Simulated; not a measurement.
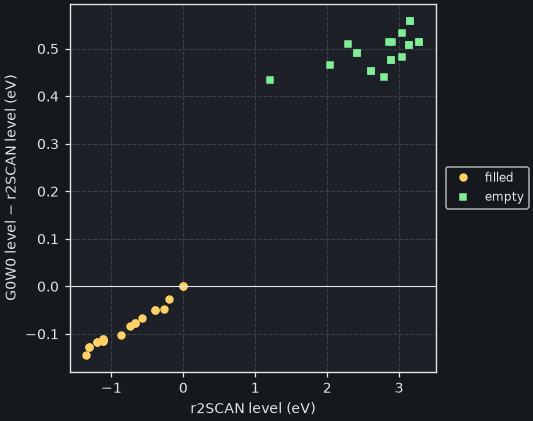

Change of each level from r2SCAN to G0W0 against its r2SCAN energy, both sets counted from their own valence top.

System: wurtzite CdTe, space group P6_3mc, 4 atoms in the cell, relaxed with r2SCAN; a = 4.634 Å, c = 7.596 Å (hexagonal axes). Starting point: r2SCAN, built-in PAW set, no spin polarisation, no spin-orbit coupling, 6×6×2 k mesh, 500 eV cutoff, fixed occupations. Many-body step: G0W0 with empty bands 229, screening cutoff 80 eV and frequency treatment contour deformation.

> What does G0W0 do to the gap?

Over the k points that were corrected, the smallest gap goes from 1.21 eV in r2SCAN (direct at Γ) to 1.64 eV in G0W0 (direct at Γ), a change of +0.43 eV (+36 %).

> Is the correction a rigid shift of the empty levels?

Counted from the valence top, the lowest empty level moves by +0.43 eV at Γ, +0.49 eV at A and +0.44 eV at M; over the 10 points that were corrected the shifts run from +0.43 to +0.56 eV: a spread of 0.13 eV on a mean of 0.49 eV, so one scissor shift describes this level only roughly. The top filled level also moves against the valence top, by −0.13 eV at L.

> What are the quasiparticle weights at the band edges?

The quasiparticle weight (renormalisation factor) lies between 0.75 and 0.79 for the top filled and first empty levels.

| k point | r2SCAN direct gap (eV) | G0W0 direct gap (eV) |
| --- | --- | --- |
| Γ | 1.21 | 1.64 |
| A | 2.82 | 3.36 |
| M | 3.53 | 4.06 |

The filled d shell of Cd makes such GW gaps lie low. Spin-orbit coupling is left out, which matters for Te. The k mesh is thin for GW. The PAW data sets were made with another functional. The usual form of CdTe is zincblende. Bands, cutoffs and mesh are finite, so these values aren't at the basis limit.

Cost: the run behind this (4 atoms in its input) took 2.6 min (wall time) on 2 threads of Intel Xeon 6975P-C (Granite Rapids), with a peak memory of 1.3 GiB. Launch command: `dft run input.yaml --threads 2 --pin off --max-ram 3686MiB --backend cpu --events-out ev --progress --plain --runs-dir out`. The host was shared, so the time is rough. The program was a development build.
